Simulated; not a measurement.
A periodic structure is given below.

Space group P-6m2 (No. 187). a = 2.933 Å, b = 2.933 Å, c = 2.883 Å, α = 90.00°, β = 90.00°, γ = 120.00°
```
atom  site  symmetry       x       y       z
  Ta    1d      -6m2  0.3333  0.6667  0.5000
   N    1a      -6m2  0.0000  0.0000  0.0000
```

Q: What crystal do these data define?

A: This is TaN. Symmetry: P-6m2 (No. 187), primitive hexagonal lattice. The arrangement is known as tungsten carbide (WC) type. In the cell are 1 Ta, 1 N, which makes 1 formula unit. Each Ta atom is coordinated by eight Ta and six N (2.88 to 2.93 Å to Ta, 2.22 Å to N). The neighbours of N are six Ta in a trigonal prismatic arrangement at 2.22 Å. The bonds build a three-dimensional framework.

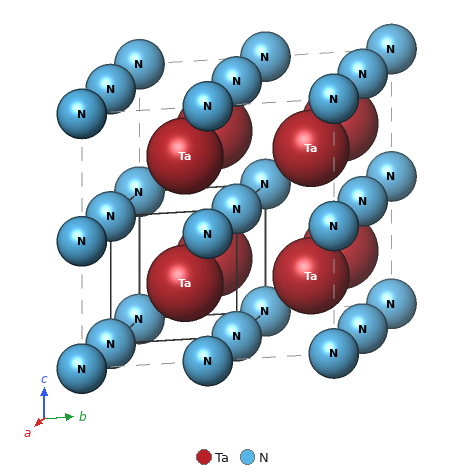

Spheres-only representation of a periodic structure, projected slightly off an axis. A block of 2×2×2 cells is shown, with one conventional unit cell in solid outline.

The structure was taken from a structure as deposited in the Crystallography Open Database. The cell was then strained or its atoms displaced on purpose. A calculation with the program used it as input.

The PBE phonon run behind this took 2.7 min (wall time) on one thread of Intel Xeon at 2.5 GHz (Skylake/Cascade Lake), with a peak memory of 0.89 GiB. Launch command: `dft run input.yaml --threads 1 --pin off --max-ram 3072MiB --backend cpu --events-out ev --progress --plain --runs-dir out`. The host was shared with other jobs. The program was a development build.
